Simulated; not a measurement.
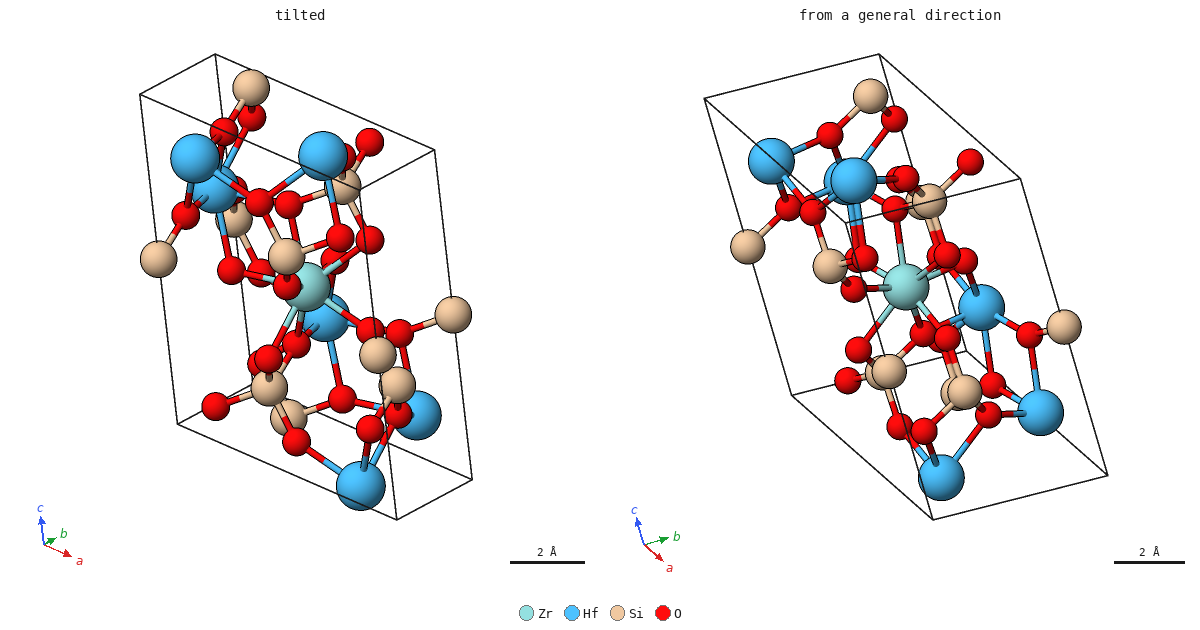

We look at a ball-and-stick model of the crystal slightly off an axis and from a general direction. The lines enclose the supercell; boundary atoms appear with their images. The host is HfSiO$_{4}$, in a cell of 36 sites, and the cell is neutral.

Q: Where does the cell differ from the host, and how?

A: Zirconium on a hafnium site (a substitutional impurity). It is bonded to eight O at about 2.1 to 2.3 Å. Not all metal-metal contacts are counted.

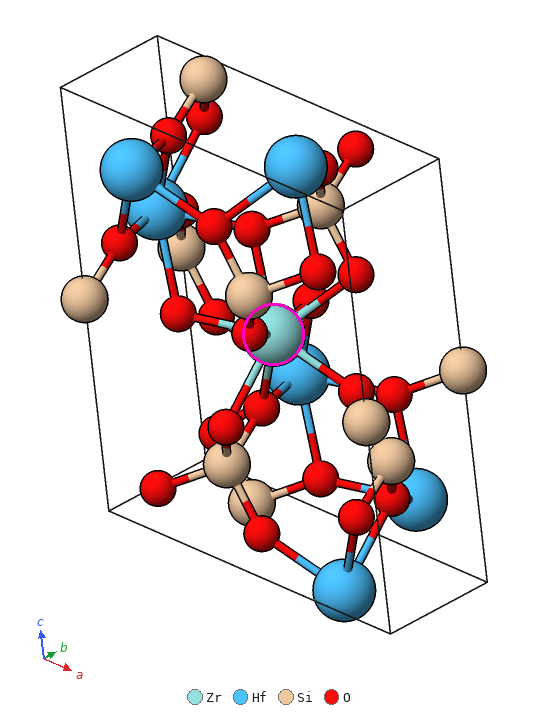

The same cell with a ring at the defect's site.

The atoms were relaxed in the host's cell with DFT PBE, scalar-relativistic, plane waves, PAW.

The PBE relaxation behind this (36 atoms in its input) needed 9.4 s of wall time on 8 threads of Arm Neoverse V2, with a peak memory of 1.6 GiB. The machine was shared with other jobs. The program was a development build.
